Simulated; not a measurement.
Given this structure:

```cif
data_structure
_symmetry_space_group_name_H-M 'P 1'
_symmetry_Int_Tables_number 1
_cell_length_a 5.2048
_cell_length_b 5.2048
_cell_length_c 5.2048
_cell_angle_alpha 90.000
_cell_angle_beta 90.000
_cell_angle_gamma 90.000
_cell_volume 141.00
loop_
_atom_site_label
_atom_site_type_symbol
_atom_site_fract_x
_atom_site_fract_y
_atom_site_fract_z
_atom_site_occupancy
Hf1 Hf 0.00000 0.00000 0.00000 1
O1 O 0.25000 0.75000 0.75000 1
O2 O 0.25000 0.25000 0.75000 1
Hf2 Hf 0.00000 0.50000 0.50000 1
O3 O 0.25000 0.25000 0.25000 1
O4 O 0.25000 0.75000 0.25000 1
Hf3 Hf 0.50000 0.00000 0.50000 1
O5 O 0.75000 0.75000 0.25000 1
O6 O 0.75000 0.25000 0.25000 1
Hf4 Hf 0.50000 0.50000 0.00000 1
O7 O 0.75000 0.25000 0.75000 1
O8 O 0.75000 0.75000 0.75000 1
```

> Before looking at a picture, describe the arrangement of atoms.

Formula: HfO$_{2}$. The atoms follow space group Fm-3m (No. 225); the Bravais lattice is face-centred cubic. The arrangement is known as fluorite (CaF₂ type). In the cell are 4 Hf, 8 O, which makes 4 formula units. The neighbours of Hf are eight O in a cubic arrangement at 2.25 Å. Each O has four Hf in a tetrahedral arrangement at 2.25 Å. Some metal-metal contacts may not be counted. The bonds build a three-dimensional framework.

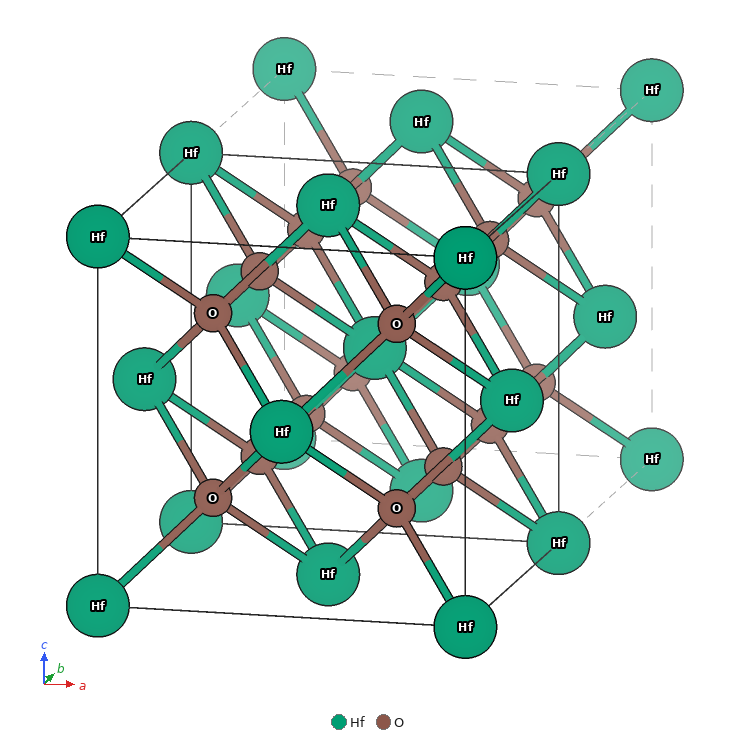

Drawn in the ball-and-stick manner and seen slightly off an axis. Shown are 1×2×1 repeats of the conventional unit cell, one of them outlined in solid lines.

Starting structure: a structure as deposited in the Crystallography Open Database. The cell was then strained or its atoms displaced on purpose. It was run through an electronic-structure code as a DFT input.

At this level of theory the cell isn't at rest (stretched, at -13 GPa), so its distances can differ from those at equilibrium, the more so the softer the solid.

The PBE single point behind this (3 atoms in its input) needed 3.7 s on one thread (processor not recorded). Command: `dft run input.yaml --threads 1 --pin off --max-ram 1331MiB --backend cpu --events-out ev --progress --plain --runs-dir out`. The program was a development build.
